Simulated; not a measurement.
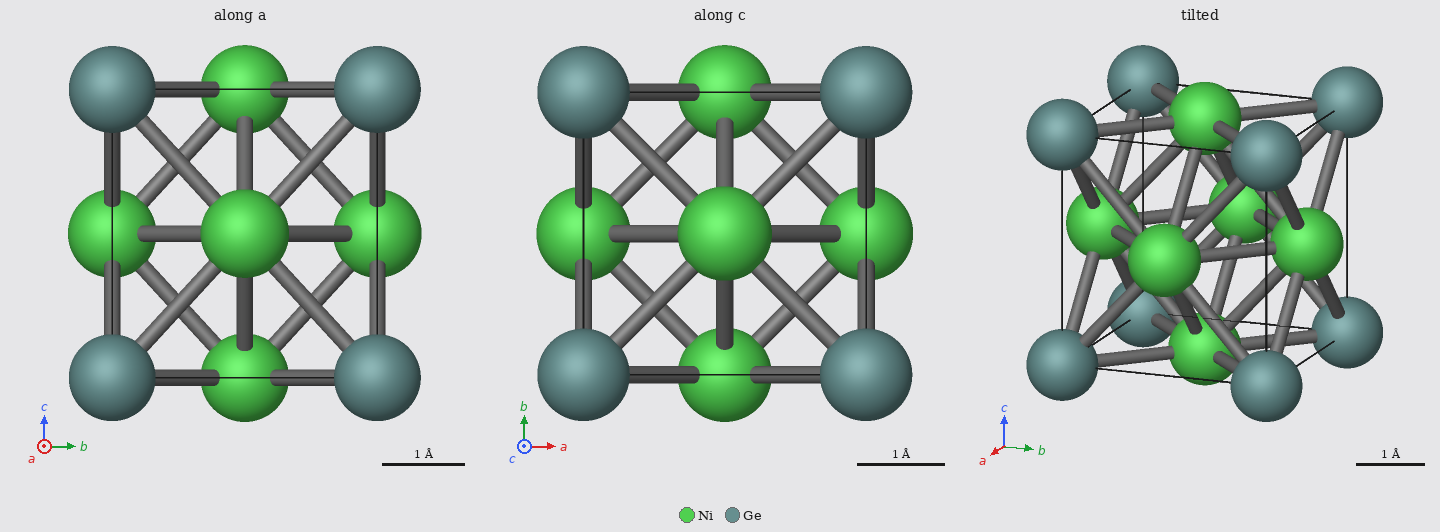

Crystal structure, ball-and-stick style, seen along the a axis, along the c axis and slightly off an axis. The box is the conventional unit cell; atoms on or close to its faces, edges and corners are drawn wherever they repeat. Cell: a = 3.250 Å, b = 3.250 Å, c = 3.533 Å, α = 90.00°, β = 90.00°, γ = 90.00°.

Summary of the structure:

- The solid is Ni₃Ge.
- It takes space group P4/mmm (No. 123) on a primitive tetragonal lattice.
- With Z = 1, the cell contains 3 Ni, 1 Ge.
- Ni bonds to eight Ni and four Ge in a cuboctahedral arrangement (about 2.3 to 2.4 Å to Ni, 2.3 to 2.4 Å to Ge). Ge is surrounded by twelve Ni in a cuboctahedral arrangement at about 2.3 to 2.4 Å.
- The bonds build a three-dimensional framework.

The starting point was a structure listed in the Materials Project. The cell was then strained or its atoms displaced on purpose. It went into a calculation with the program.

At this level of theory the run's own cell isn't at rest (compressed, at 55 GPa), so its distances can differ from those at equilibrium, the more so the softer the solid.

Cost: the r2SCAN single point behind this (4 atoms in its input) took 34 s (wall time) on 2 threads of Arm Neoverse V1, with a peak memory of 0.71 GiB. Launch command: `dft run input.yaml --threads 2 --pin off --max-ram 5120MiB --backend cpu --events-out ev --progress --plain --runs-dir out`. The host was shared, and the program was a development build.
